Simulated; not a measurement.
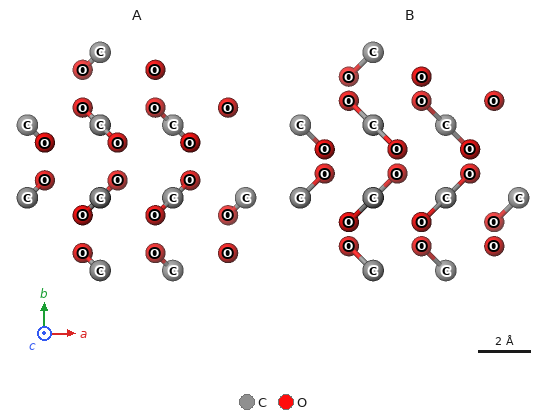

Two geometries of solid CO2 (set up in Pa-3), drawn at one scale. One is the start of a relaxation, the other its converged end. A ball-and-stick model of the atoms within 5.0 Å of the atom that moves most (axes of the cell of the calculation), seen along the c axis.

Computed with an electronic-structure code, DFT, PBE, plane-wave PAW, default files, scalar-relativistic. Settings: plane-wave cutoff 420 eV; k-point mesh 4 × 4 × 4; occupations fermi dirac; smearing width 0.02 eV; no spin polarisation; atoms relaxed in a fixed cell; force threshold 0.02 eV/Å; at most 60 steps.

> Which of the two is the end point?

Structure A is the relaxed one. The energy falls by 2762 meV per atom in 4 accepted moves (6 points after the start). Largest force component: 5.8 eV/Å at the start, 0.011 eV/Å at the end. The line search rejected the trial step at point 3 of the run, counted from 0. 1 step only repeated the SCF at the same geometry. The largest moves, 0.46 Å, are those of O atoms. C stays in place. The cell doesn't change. Among the contacts that change: C–O 1.626 → 1.168 Å. The space group stays Pa-3 (No. 205).

A run of the calculation behind this (12 atoms in its input) took 23 s of wall time on one thread of Arm Neoverse V2. Launch command: `dft run input.yaml --threads 1 --pin off --max-ram 2560MiB --backend cpu --events-out ev --progress --plain --runs-dir out`. The host was shared, so the time is rough. The program was a development build.
